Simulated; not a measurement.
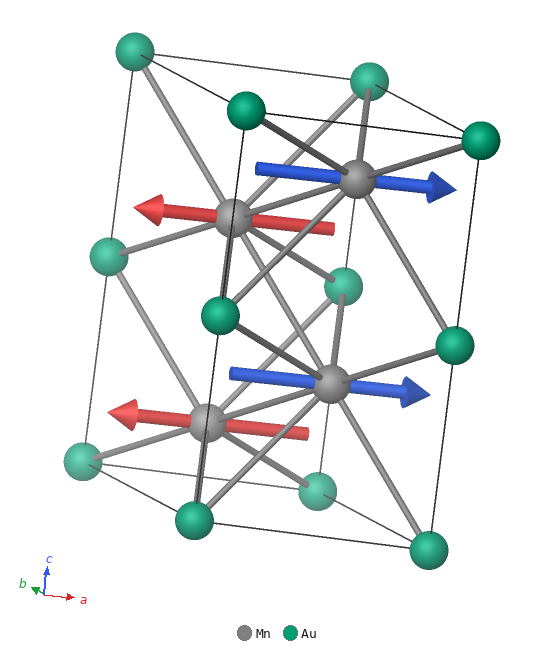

The crystal in a ball-and-stick representation, seen slightly off an axis. The frame is the cell (the run's own, in a reduced setting); atoms at its boundary are shown with their periodic copies. Arrows are the site magnetic moments above 0.25 μB; longer means larger, in their computed directions (spin part only); red points roughly along the largest moment (counted as +), blue roughly against it and purple across it. The run used spinors without spin-orbit coupling, so the overall direction is arbitrary.

This is the state reached for Mn$_{2}$Au. Run with DFT, PAW plane waves, PBE and these settings: plane-wave cutoff 420 eV, k-points about 0.34 Å⁻¹ apart, Fermi-Dirac smearing of 0.1 eV, spinor wavefunctions.

Question: Describe the spin arrangement.

Answer: Antiferromagnetic (within this cell). Site moments: 2 Mn +3.3 μB and 2 Mn −3.3 μB. The net spin moment of the whole cell is 0.0 μB.

Where the cell comes from: a structure as deposited in the Crystallography Open Database, scaled to 97.9 % of the listed volume. No relaxation was applied. It went into a calculation with the program.

The run behind this (6 atoms in its input) took 16 min (wall time) on 2 threads (processor not recorded). The program was a development build.
